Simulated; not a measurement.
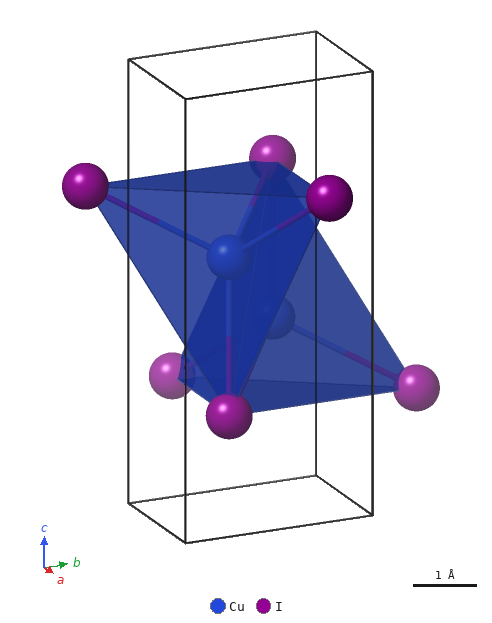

Shown here is a polyhedral view of the crystal, taken slightly off an axis. The outline marks the conventional unit cell. A few atoms beyond the faces are included.

CuI, space group P-3m1 (No. 164), a = 4.095 Å, b = 4.095 Å, c = 7.210 Å, α = 90.00°, β = 90.00°, γ = 120.00°. The starting point was a structure listed in the Materials Project. Earlier steps of the study may have refined or changed the cell and positions. An electronic-structure calculation with the program was run on it.

This one geometry was computed with an electronic-structure code (DFT, plane waves, PAW) at three levels of theory: r2SCAN, HSE06 and PBE.

How does the band gap change with the level of theory?

PBE: a gap of 1.66 eV, direct; r2SCAN: a gap of 2.14 eV, direct; HSE06: a gap of 2.94 eV, direct.

Collect the results in a table.

| level | cutoff (eV) | k-mesh of the run's cell | gap (eV) | pressure (GPa) |
| --- | --- | --- | --- | --- |
| r2SCAN | 500 | 12×12×4 | 2.14 | 1.0 |
| HSE06 | 420 | 6×6×4 | 2.94 | 2.3 |
| PBE | 420 | 12×12×4 | 1.66 | 2.2 |

Gaps are taken on the k-mesh, the band path or extra points of each run.

Wall-clock times with 4 atoms in the input: PBE single point, 5.3 s; r2SCAN single point, 13 s; HSE06 single point, 2.1 min. They ran on 4 threads of Arm Neoverse V1. This isn't a like-for-like benchmark. The hosts were shared, and the program was a development build.
